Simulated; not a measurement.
Input of the run:

```yaml
crystal:
  lattice:
    - [0.0, 3.2319988239, 3.2319988239]
    - [3.2319988239, 0.0, 3.2319988239]
    - [3.2319988239, 3.2319988239, 0.0]
  atoms:
    - { symbol: Te, position: [0.25, 0.25, 0.25] }
    - { symbol: Mg, position: [0.0, 0.0, 0.0] }
hamiltonian:
  xc: revpbe
  pseudopotentials: { kind: paw }
kpoints:
  mp_grid: { grid: [7, 7, 7] }
  band_path:
    path:
      - [[0.0, 0.0, 0.0], [0.5, 0.0, 0.5], [0.5, 0.25, 0.75], [0.375, 0.375, 0.75], [0.0, 0.0, 0.0], [0.5, 0.5, 0.5], [0.625, 0.25, 0.625], [0.5, 0.25, 0.75], [0.5, 0.5, 0.5], [0.375, 0.375, 0.75]]
      - [[0.625, 0.25, 0.625], [0.5, 0.0, 0.5]]
    npoints: 14
scf:
  occupations: { method: fermi_dirac, width: 0.05 }
  n_extra_bands: 6
output:
  forces: true
  stress: true
  eigenvalues: true
  fatbands: false
```

System: zincblende MgTe, space group F-43m (No. 216), 2 atoms in the primitive cell.

Method: revPBE, built-in PAW, no spin polarisation, no spin-orbit coupling, 7×7×7 k mesh, 420 eV cutoff, Fermi-Dirac smearing of 0.05 eV.

What will the band structure and density of states look like? The path is Γ–X–W–K–Γ–L–U–W–L–K|U–X.

A semiconductor. The gap along this path is 2.57 eV and direct: both edges lie at Γ. Three bands meet at the valence-band top at Γ: it is triply degenerate (spin aside). The top valence band spans 1.4 eV and the lowest conduction band 2.1 eV. The direct gaps are 4.50 eV at U, 4.12 eV at X and 2.57 eV at Γ.

Spin-orbit coupling is left out, which matters for Te. The PAW data sets were made with another functional. LDA, GGA and most meta-GGA functionals understate gaps. The usual form of MgTe is wurtzite or NiAs-type.

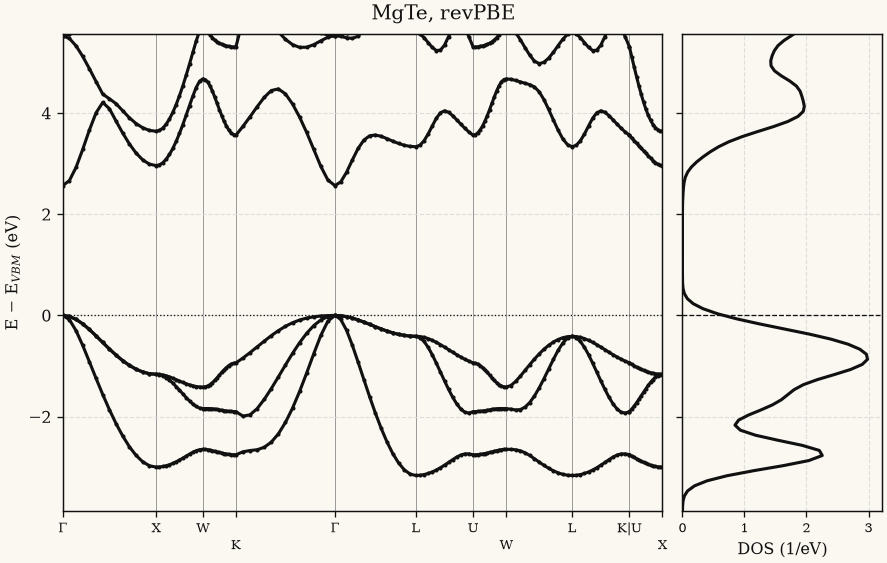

Band structure and density of states. Energies are counted from the top of the valence band. The DOS curve is built from the levels of the k mesh with Gaussians 0.55 eV wide, which also blur the band edges; ripples of that width can come from the mesh.

Timing: the revPBE band structure behind this (2 atoms in its input) took 5.3 s of wall time on 2 threads of Arm Neoverse V1, with a peak memory of 0.35 GiB. The command was `dft run input.yaml --threads 2 --pin off --max-ram 5632MiB --backend cpu --events-out ev --progress --plain --runs-dir out`. The host was shared, and the program was a development build.
